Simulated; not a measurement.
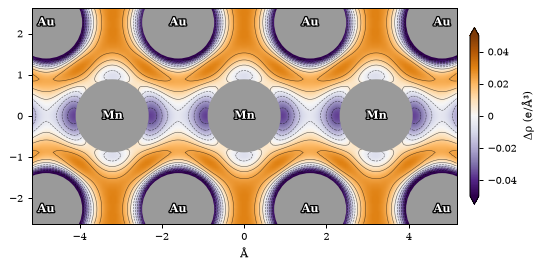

*MnAu. Bonding charge density, ρ(crystal) − Σ ρ(neutral atoms): a map on the (011) plane of the conventional cell, with grey discs over the atomic cores. Cores are masked to 0.9 Å (Mn) and 0.9 Å (Au).*

Space group Pm-3m; spin-polarised. Net moment 4.2 μB in the 2-atom cell of the calculation; other magnetic orders weren't tried. The cell comes from a database of computed structures, not from a measurement.

Theory: DFT PBE, scalar-relativistic, plane waves, PAW.

In a PAW calculation such maps are meaningful between the atoms, not at the nuclei.

Describe the bonding charge.

Answer. Au–Mn (2.78 Å): Δρ is +0.03 e/Å³ at the midpoint.
Mn–Mn (3.21 Å): Δρ is −0.006 e/Å³ at the midpoint.
Au–Au (3.21 Å): Δρ is +0.03 e/Å³ at the midpoint.
Over the whole cell, outside the masked cores, the largest gain, 0.03 e/Å³, lies 1.6 Å from a gold nucleus and 2.1 Å from a manganese one, and the largest loss lies at the edge of the masked core of Au.
In all about 0.20 e an atom is rearranged against the free atoms.

The run took 15 s on 2 threads of Arm Neoverse N1, on a shared host, peak memory 0.36 GiB.
